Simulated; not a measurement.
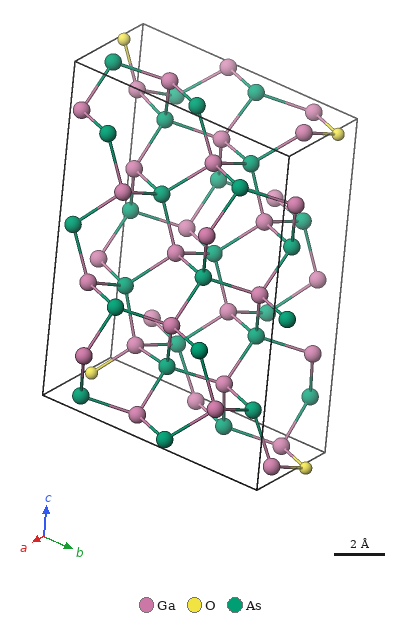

Figure 1. The structure (ball-and-stick view of the cell of the calculation, seen slightly off an axis). An atom can appear more than once, as a periodic image. Near neighbours in the periodic cell (some may lie outside the picture): Ga has 3 As at 2.49 to 2.51 Å and 1 O at 2.14 to 2.18 Å; Ga has 4 As at 2.44 to 2.49 Å; O has 4 Ga at 2.14 to 2.18 Å; As has 4 Ga at 2.44 to 2.51 Å.

## Single-point calculation, with input and output: Ga24As23O (part 1 of 2)

- system: Ga24As23O (defect cell, 48 atoms in the cell)
- method: DFT PBE, scalar-relativistic, plane waves, PAW, spin-polarised

The structure derives from a Materials Project entry.

Output:
```
Warning: checkpoint.read: spin seed differs: saved 817bcf967efe…, current 083a080d8c0e…; the loaded state replaces the seed-built initial guess (but the starting_ns of a DFT+U solve that opens without the state's occupation matrices), so the run may converge into the producing seed's basin, or, where the symmetry group that follows from this deck's starting moments and starting_ns does not hold the saved magnetisation, lose that magnetisation at its first build. Where atoms have moved since the state was saved, this difference can also decide whether moments are moved with them. A self-consistent run of this deck without the state starts from its starting moments and, under a DFT+U term, its starting_ns
scf.n_extra_bands = 18 over 332 filled bands (N_el = 663.0): the run solves 350 bands
Engine: dft, x86_64-unknown-linux-gnu
Pseudopotentials: kind: paw
Pseudopotential: Ga, paw, valence charge 13, recommended cutoff 420 eV (normal), Ga.paw
Pseudopotential: O, paw, valence charge 6, recommended cutoff 420 eV (normal), O.paw
Pseudopotential: As, paw, valence charge 15, recommended cutoff 420 eV (normal), As.paw
Functional definition: PBE
  parameter kappa = 0.804
  parameter beta = 0.06672455060314922
  exchange = pbe_x(kappa = kappa, mu = beta*pi^2/3)
  correlation = pbe_c(beta = beta)
Crystal: 48 atoms, lattice volume = 1091.611 Å³
Basis set: ecut = 420 eV, 21217 PW (Γ), exchange–correlation on 128×128×192 points (8 copies of the dense FFT grid, shifted against one another)
Bands: 350, of which v1, the nominal top of the filled ones, is band 332 counted from 1 (331 counted from 0)
Symmetry: 1 space group operations
Space group: P1 (ITA 1), of the structure as read, at distance tolerance 1.0e-4 Å
k-points: 8
Non-local potential: Ga, projectors of the file, l = 0: 2, l = 1: 2, l = 2: 3, l = 3: 1
Non-local potential: O, projectors of the file, l = 0: 2, l = 1: 2, l = 2: 1
Non-local potential: As, projectors of the file, l = 0: 2, l = 1: 2, l = 2: 3, l = 3: 1
PAW form: soft (Blöchl's): semilocal exchange-correlation on the pseudo side does not see the compensation charge
PAW one-centre angular grid: Ga, 590 points (default); XC on 64 Gauss nodes
PAW one-centre angular grid: O, 110 points (default); XC on 64 Gauss nodes
PAW one-centre angular grid: As, 590 points (default); XC on 64 Gauss nodes
Initial density: read from a saved state, or passed on in memory by an earlier SCF of this step, an earlier step, the calling program or the single point that the run made first
Stability of the state it starts from, as read at its close in the collinear treatment: not read negative (Ritz values of 1 − χ₀K, real part plus size of imaginary part, from 0.76 to 0.79, by its mixing steps under no symmetry); its run was given moments
Initial wavefunctions: pseudopotential atomic-orbital guess
Functional: x = pbe(κ = 0.804, μ = 0.2195149727645171), c = pbe(β = 0.06672455060314922)
iter 1 solved again at ethr=1.88e-8 eV; its pass at ethr=3.10e-3 eV (dr2=1.24e-4 eV) is discarded
SCF iter   1: F=—  HF=-203065.250024 eV  |F-HF|=—  |Δ(HF+E_count)|=         —  Δρ=3.70e-7 (↑3.70e-7 ↓3.55e-7)  dr2=3.80e-9  dr2_m=4.66e-10  M=0.000 μB ∫|m|=0.000 μB  β_m=0.30  ethr=1.88e-8  ⟨swp⟩=3.2  Hψ=36478  notcnv=0
eigensolver tolerance schedule: the retry pair's looser diagonalisation over-reported the residual by 32758.86 of it (diagonalisation noise at 0.25 of the residual, at the tolerance the schedule requests for it); recorded, not acted on — ethr = c·dr2/N_el stays at c = 1.0e-1
preconditioner: auto → Resta (q_TF=auto, 2.511 Å⁻¹)  ε∞=4.4  [insulator: Δε(μ)=0.171 eV  Ē_g=12.613 eV  σ=0.050 eV  W_gap=0.98  n_scr=300 (ndim 8)  ℏωp=23.4 eV  f_vac=0.076  D(μ)=0.45/eV (n_scr^D=0)  ε∞_Penn≈4.4]
spin=Collinear: Resta preconditioning applied to the charge; magnetization (m = ρ↑ − ρ↓) channel mixes plain (no charge-response kernel on spin).
SCF iter   2: F=—  HF=-203065.250388 eV  |F-HF|=—  |Δ(HF+E_count)|=   3.64e-4  Δρ=2.25e-7 (↑2.25e-7 ↓2.07e-7)  dr2=9.09e-10  dr2_m=3.05e-10  M=0.000 μB ∫|m|=0.000 μB  β_m=0.30  ethr=1.00e-12  ⟨swp⟩=6.0  Hψ=26225  notcnv=0
SCF iter   3: F=-203065.250388 eV  HF=-203065.250388 eV  |F-HF|=1.16e-10  |Δ(HF+E_count)|=  5.24e-10  Δρ=1.69e-7 (↑1.69e-7 ↓1.67e-7)  dr2=4.78e-10  dr2_m=2.08e-10  M=0.000 μB ∫|m|=0.000 μB  ethr=1.00e-12  ⟨swp⟩=1.0  Hψ=12708  notcnv=0
SCF 1 converged in 3 iterations: F = -203065.250388 eV  dr2 = 4.78e-10
  greatest PAW one-centre occupation: 0.999 electrons in one spin orbital (limit 2), on the As atom at site 37 (counted from 0), in its partial waves of l = 2
NSCF: frozen V_eff on 8 k-points
SCF converged after 3 iterations
Magnetization: 0.0000 μB (331.5000 up, 331.5000 down)
Absolute magnetization: 0.0000 μB (∫|ρ↑−ρ↓|, with the PAW one-centre terms)
Spin contamination: 0.0000 ħ² per cell (⟨S²⟩ above its minimum at these occupations)
Per-site moments (μB) at R_I (Å): [(1.2952681569926052e-7, 0.8978760307010588), (-3.056162706460117e-8, 1.0069852607508443), (-2.2254356150788878e-8, 1.0110614587356348), (-2.307213871910345e-8, 1.012118100256359), (-3.947990363882882e-9, 1.0115624898486681), (-2.2736234316879593e-8, 1.0134489324742413), (-6.06223063475508e-9, 1.0117480688115223), (-6.209753793860947e-9, 1.011787784030415), (-3.535696927361031e-9, 1.0115760961698053), (-2.347989479434655e-8, 1.0134357171161206), (-2.257002021524341e-8, 1.0121040432406296), (-2.2528530161578733e-8, 1.0109958376044772), (-1.7319202512238506e-8, 1.0072727746396999), (1.2667185031079854e-7, 0.8902017872509029), (1.684403449657554e-8, 1.0088096479648019), (1.3050331510493162e-7, 0.8829829692728747), (-2.472539085682484e-8, 1.0108371880254383), (8.17746787088749e-9, 1.0147302284214366), (6.791555694998093e-9, 1.0138456347008256), (6.371862992066896e-9, 1.0138636341960758), (-2.4301599126205043e-8, 1.0108322741398532), (8.254817478352602e-9, 1.014646245068088), (1.311618580458686e-7, 0.883140808588425), (1.6296504662913148e-8, 1.008737061261258), (-5.3213113124147375e-6, 0.8829829692728747), (6.8854713073291095e-9, 1.0072727746396999), (1.4383134768982848e-7, 1.0138288648275706), (1.406134588411869e-7, 1.011329192003699), (1.0064129230140715e-7, 1.023721941853612), (1.0859030054341846e-7, 1.0108371880254383), (1.689358142519153e-8, 1.0138636341960758), (1.6279283124009707e-8, 1.0138456347008256), (1.0038162332708949e-7, 1.0237470631739312), (1.0941578830651584e-7, 1.0108322741398532), (1.4089031372902565e-7, 1.011386659669658), (1.4334508186105422e-7, 1.0137373661683724), (1.3178778461409293e-7, 1.0121040432406296), (1.1539530125382114e-7, 1.0069852607508443), (1.1831630925647687e-7, 1.0125942291276024), (1.2201994975248544e-7, 1.0072227393531061), (3.952579227444452e-9, 1.0110614587356348), (7.613930782916513e-10, 1.0126853687352462), (7.267861700898319e-9, 1.0117480688115223), (7.52637170920125e-9, 1.011787784030415), (4.1284578758648105e-9, 1.0109958376044772), (7.484005457714827e-10, 1.0126593864674673), (1.2137671183695558e-7, 1.0071188498918204), (1.191291554991653e-7, 1.0126478537543664)]
Free energy (F): -203065.250388 eV
Harris-Foulkes:  -203065.250388 eV  (|F-HF|=1.16e-10)
Internal energy: -203065.249828 eV  (E = F + TS)
E sigma→0 (E₀):  -203065.250108 eV
Entropy (-TS):   -0.000560 eV (-0.012 meV/atom)
Fermi energy:    8.507377 eV
--- Per-component energies (eV) ---
  E_band       = -7410.488407
  E_kinetic    = 5319.114167
  E_local      = -93122.372273  (includes V_loc(G=0)·N_el)
  E_nonlocal   = -5177.366367
  E_hartree    = 46728.456756
  E_xc         = -3548.190146
  E_vxc        = -3301.702745  (∫ρ·V_xc dr)
  E_paw        = -90109.304077  (= ΣΔE_a)
  E_vpaw       = -4585.074586  (= ΣTr[D̂ρ^β])
  E_aug_tail   = -0.000491  (compensation charges beyond the density's cutoff)
  E_ewald      = -63155.587397
  E_smearing   = -0.000560  (= −TS)
  E_closure    = -0.000000  (closes the sum)
  Σ components = -203065.250388   (vs F -203065.250388, Δ=0.00e0)
--- Forces (eV/Å), atoms counted from 1 ---
  atom   1  Ga    -0.00643153     0.00443422    -0.00746096
  atom   2  Ga    -0.00540843     0.00482524     0.01520612
  atom   3  Ga    -0.00041922     0.00027413    -0.00006943
  atom   4  Ga    -0.00120268    -0.00174506     0.00196980
  atom   5  Ga    -0.00776918    -0.00127099    -0.00423561
  atom   6  Ga    -0.00066198     0.00070526     0.00182105
  atom   7  Ga     0.00064662     0.00035393    -0.00176151
  atom   8  Ga     0.00091322    -0.00081273    -0.00262666
  atom   9  Ga    -0.00209520     0.00763138    -0.00396280
  atom  10  Ga    -0.00047758     0.00066716     0.00289680
  atom  11  Ga     0.00138527     0.00080987     0.00314016
  atom  12  Ga     0.00043814    -0.00061027    -0.00027822
  atom  13  Ga    -0.00684856     0.00548452    -0.01131794
  atom  14  Ga    -0.00684628    -0.00215326     0.00660570
  atom  15  Ga    -0.00241484    -0.00959998    -0.00222807
  atom  16  Ga     0.00851884     0.01073365    -0.00118716
  atom  17  Ga    -0.00103139     0.00353005     0.00070855
  atom  18  Ga     0.00074064    -0.00530914     0.00186410
  atom  19  Ga    -0.00187252    -0.00180516     0.00430661
  atom  20  Ga     0.00162771     0.00315593     0.00255389
  atom  21  Ga    -0.00248892     0.00135748    -0.00088641
  atom  22  Ga     0.00317253     0.00211080     0.00301292
  atom  23  Ga    -0.00074970    -0.01666810     0.00260896
  atom  24  Ga     0.00465985     0.00931600    -0.00250849
  atom  25  O      0.01501319    -0.00713238    -0.03494295
  atom  26  As     0.00586991    -0.00260668     0.01214814
  atom  27  As     0.00323107     0.00146066     0.00889005
  atom  28  As     0.00203298     0.00458844    -0.00896819
  atom  29  As    -0.00140325     0.00223203     0.00240358
  atom  30  As     0.00512453     0.00098008    -0.01110595
  atom  31  As    -0.00252731    -0.00554238    -0.00074698
  atom  32  As     0.00265108     0.00305257    -0.00031957
  atom  33  As    -0.00227469    -0.00130466     0.00169435
  atom  34  As    -0.00016158    -0.00266227    -0.01134810
  atom  35  As    -0.00397443    -0.00147421    -0.00910399
  atom  36  As     0.00312101    -0.00455661     0.00677250
  atom  37  As     0.00549941    -0.00379677     0.02535153
  atom  38  As     0.01726020    -0.00869747    -0.01150813
  atom  39  As     0.00715543     0.00973385     0.01407659
  atom  40  As    -0.00728470     0.02113659    -0.00661519
  atom  41  As     0.00482972    -0.00544952    -0.00043224
  atom  42  As    -0.00419735     0.00174722     0.00341292
  atom  43  As     0.00331081     0.00544065    -0.00026328
  atom  44  As    -0.00337221    -0.00641515     0.00139133
  atom  45  As     0.00588584    -0.00357664     0.00175852
  atom  46  As    -0.00282769     0.00314759     0.00190601
  atom  47  As    -0.02407190    -0.00416767    -0.01098077
  atom  48  As    -0.00427535    -0.01155189     0.01835297
  max |Σ_I F_I| component: 5.43e-6 eV/Å
--- Band table (eV; the first three rows and the last of 16) ---
  k-point 0 ↑: bands = ["-27.2594", "-27.2580", "-27.2568", "-27.2567", "-27.2564", "-27.2562", "-27.2555", "-27.2546", "-27.2532", "-27.2530", ... 140 levels left out ..., "-6.8878", "-6.8820", "-6.8798", "-6.8762", "-6.8742", "-6.8706", "-6.8688", "-6.8554", "-6.8443", "-6.8413", "-6.8370", "-6.8361", "-6.8353", "-6.8324", "-6.8312", "-6.8297", "-6.8290", "-6.8257", "-6.8255", "-6.8241", "-6.8234", "-6.8223", "-6.8218", "-6.8197", "-6.8189", "-6.8182", "-6.8179", "-6.8172", "-6.8150",
      "-6.8149", "-6.8141", "-6.8119", "-6.8110", "-6.8103", "-6.8095", "-6.8087", "-6.8081", "-6.8074", "-6.8058", "-6.8050", "-6.8023", "-6.8015", "-6.7992", "-6.7972", "-6.7966", "-6.7941", "-6.7941", "-6.7918", "-6.7909", "-6.7889", "-6.7877", "-6.7858", "-6.7835", "-6.7824", "-6.7793", "-6.7791", "-6.7776", "-6.7775", "-6.7763", "-6.7746", "-6.7731", "-6.7725", "-6.7713", "-6.7709", "-6.7669", "-6.7664", "-6.7662", "-6.7651", "-6.7642",
      "-6.7636", "-6.7627", "-6.7615", "-6.7597", "-6.7589", "-6.7581", "-6.7571", "-6.7553", "-6.7537", "-6.7530", "-6.7519", "-6.7477", "-6.7475", "-6.7459", "-6.7442", "-6.7290", "-6.7283", "-4.6454", "-3.8969", "-3.8469", "-3.3662", "-3.3477", "-3.3156", "-3.3062", "-3.2990", "-3.2985", "-3.2662", "-3.1459", "-3.0225", "-2.8974", "-2.6665", "-2.6539", "-2.6411", "-2.5774", "-2.4741", "-2.4552", "-2.4520", "-2.4490", "-2.4301", "-2.2743",
      "1.0732", "1.1295", "1.1885", "1.2957", "1.3282", "1.3416", "1.4585", "1.5059", "1.5741", "1.6859", "1.7167", "1.7949", "2.0541", "2.3245", "2.4320", "2.4988", "2.5344", "2.6943", "2.6974", "2.7076", "2.7136", "3.3151", "3.4337", "3.6434", "3.7177", "3.8646", "4.0377", "4.1033", "4.2867", "4.3260", "4.5830", "4.9803", "4.9973", "5.0322", "5.1316", "5.2438", "5.2679", "5.2718", "5.3747", "5.4664",
      "5.5826", "5.6617", "5.6980", "5.7175", "5.7227", "5.7467", "5.7470", "5.7582", "5.7920", "5.8180", "5.8452", "5.8647", "5.8742", "5.8808", "5.8954", "5.9248", "5.9361", "5.9557", "5.9778", "5.9841", "6.0047", "6.0063", "6.5422", "6.6055", "6.6589", "6.7633", "6.8142", "6.8329", "6.8707", "7.6168", "7.6842", "7.8540", "7.8678", "8.6975", "9.1620", "9.1799", "9.2520", "9.2706", "9.3326", "9.8760",
      "10.0081", "10.0361", "10.2602", "10.2676", "10.2834", "10.6454", "10.7470", "10.8097", "10.8268", "10.8470", "10.8583"]
```

Run time: the run behind this (48 atoms in its input, 3 SCF iterations) took 2.4 min on 8 threads of Intel Xeon 6975P-C (Granite Rapids), with a peak memory of 14 GiB. Launch command: `dft run input.yaml --threads 8 --pin off --max-ram 16384MiB --backend cpu --events-out ev --progress --plain --runs-dir out`. The host was shared, so the time is rough. The program was a development build.
